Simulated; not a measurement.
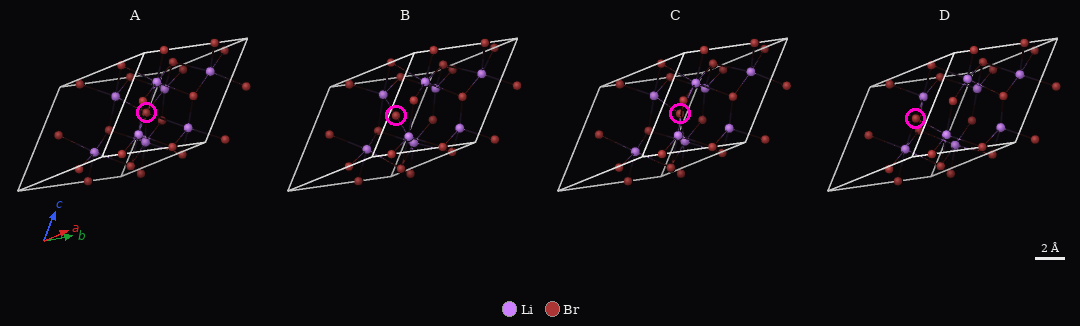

4 geometries from a converged minimum-energy path of a defect cell of composition Li8Br7 (cell charge +1) with a Br vacancy (15 atoms in the cell), shuffled. A ball-and-stick model of the reduced simulation cell (origin moved), seen from a free direction. The moving atom is ringed, with any periodic copies. Lengths and directions refer to the drawn axes. Bonds to atoms that aren't drawn are left out.

The calculation used an electronic-structure code, DFT PBE, scalar-relativistic, plane waves, PAW. Run with plane-wave cutoff 420 eV; k-point mesh 4 × 4 × 4; Gaussian smearing 0.05 eV; 7 movable images; climbing image from the first iteration; force threshold 0.05 eV/Å; iteration limit 60.

### Which of them lies highest in energy?

B. In order along the path, whose images run from 0 to 8: A (image 1, +0.02 eV), C (image 2, +0.10 eV), B (image 4, +0.38 eV), D (image 7, +0.02 eV). It is a vacancy jump: a nearby atom moves into the empty site and leaves its own site empty. A Br atom travels furthest, 3.90 Å from end to end, along −b, on a straight line. At the highest image its nearest neighbour (Li) is 2.35 Å away, against 2.76 Å at the start, and the surrounding atoms stand up to 0.34 Å off the mean of their end positions.

Limits of the set-up: the periodic images lie only 7.8 Å apart, so the values are limited by the cell's size; the cell is charged, on a uniform background, and energies carry no finite-size correction.

Run time: the PBE path search behind this (15 atoms in its input) took 8.5 min of wall time on 4 threads of Arm Neoverse V2, with a peak memory of 3.1 GiB. Launch command: `dft run input.yaml --threads 4 --pin off --max-ram 9216MiB --backend cpu --events-out ev --progress --plain --runs-dir out`. The host was shared with other jobs. The program was a development build.
